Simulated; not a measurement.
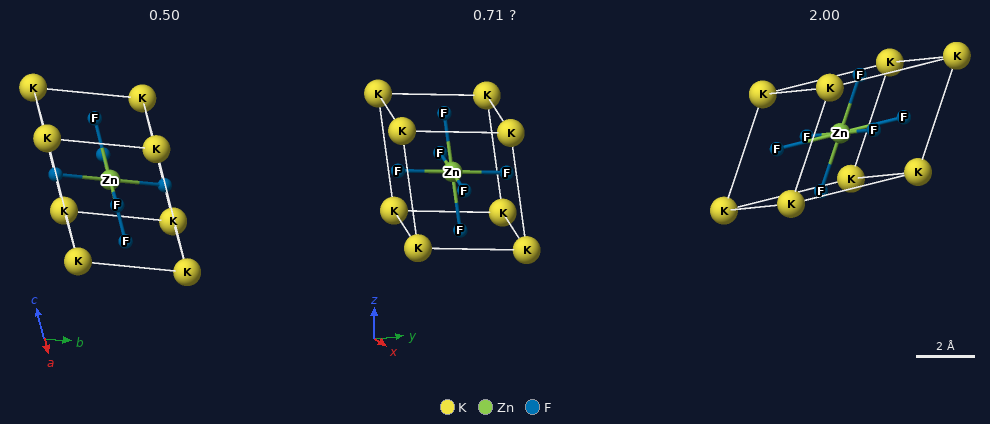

Energy scan for crystalline KZnF3 (Pm-3m), in which the ratio of the cell's length along [111] to its lengths across, counted as 1 for the reference, is changed at fixed volume (a trigonal path), with the atoms kept at their fractional coordinates. x, y and z are the Cartesian axes of the input. A ball-and-stick model of the cell of the calculation, seen slightly off an axis.

The calculation used DFT r2SCAN, scalar-relativistic, plane waves, PAW. Settings: plane-wave cutoff 500 eV; k-point mesh 6 × 6 × 6; occupations gaussian; smearing width 0.05 eV; no spin polarisation. Energies (free energies at the smearing named) are counted from the cell as listed in its source, which wasn't relaxed.

```json
{"axial ratio over its reference value": "0.50", "ΔE (meV/atom)": "1073"}
{"axial ratio over its reference value": "0.60", "ΔE (meV/atom)": "561"}
{"axial ratio over its reference value": "0.71", "ΔE (meV/atom)": "?"}
{"axial ratio over its reference value": "0.85", "ΔE (meV/atom)": "54"}
{"axial ratio over its reference value": "0.93", "ΔE (meV/atom)": "11"}
{"axial ratio over its reference value": "1.00", "ΔE (meV/atom)": "0"}
{"axial ratio over its reference value": "1.08", "ΔE (meV/atom)": "12"}
{"axial ratio over its reference value": "1.20", "ΔE (meV/atom)": "69"}
{"axial ratio over its reference value": "1.41", "ΔE (meV/atom)": "260"}
{"axial ratio over its reference value": "1.70", "ΔE (meV/atom)": "687"}
{"axial ratio over its reference value": "2.00", "ΔE (meV/atom)": "1292"}
```

Q: One row is withheld. What is its energy?

A: A straight line between the two neighbours gives 338 meV/atom. A cubic through the four nearest rows (0.50, 0.60, 0.85, 0.93) gives, with Lagrange weights, (−0.2251)(1073) + (0.7840)(561) + (0.7260)(54) + (−0.2849)(11) = 234 meV/atom. The calculation gives 246 meV/atom, so the cubic is 12 meV/atom too low and the straight line 92 meV/atom too high, as the curve bends upwards here.

The whole profile:

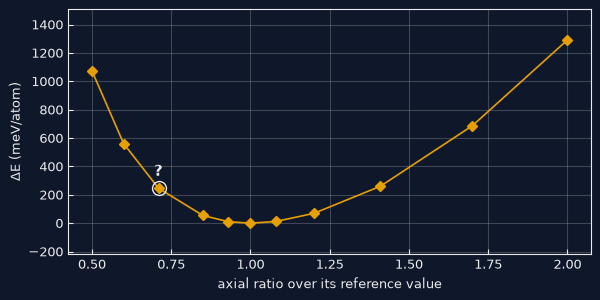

Cost: 11 of the runs behind this (r2SCAN single point; inputs of 5 atoms) took 8.8 to 13 s of wall time each (median 11 s), on one thread of Arm Neoverse V1. Launch command: `dft run input.yaml --threads 1 --pin off --max-ram 2560MiB --backend cpu --events-out ev --progress --plain --runs-dir out`. The hosts were shared with other jobs. The program was a development build.
